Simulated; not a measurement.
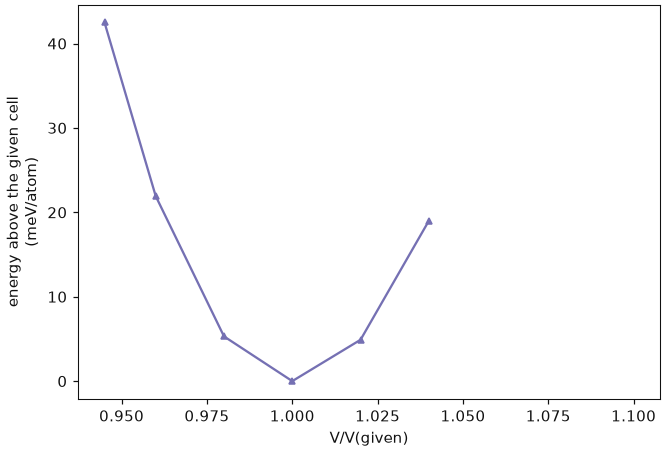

The plot gives the computed energy above the given cell against V/V(given) for BW₂, space group I4/mcm (No. 140).

Cell as given: a = 4.617 Å, b = 4.617 Å, c = 4.617 Å, α = 105.60°, β = 105.60°, γ = 117.53°; 6 atoms.

How it was computed, with an electronic-structure code: plane-wave density functional theory, PAW datasets, Gaussian smearing 0.05 eV: equation of state, the given cell scaled in volume with shape and atoms relaxed at each volume (as far as symmetry leaves them free); third-order Birch-Murnaghan fit. Level: PBE, no spin polarisation.

PAW set soft_2; wave cutoff 420 eV; k mesh 8×8×8; symmetry use detected.

V(given) is 12.43 Å³/atom.

The points at V/V(given) 1.070 and 1.100 are left out of the plot. What values does the calculation give there?

```
V/V(given)  energy above the given cell (meV/atom)
     1.070                                      55
     1.100                                     108
```

Wall time of the runs with 6 atoms in the input, where recorded: PBE fixed-volume relaxation (7 runs), 9.6 to 12 s each; PBE single point, 28 s. They ran on 4 threads of Arm Neoverse V2. Each time covers all that its run computed. The hosts were shared, so the times are rough. The program was a development build.
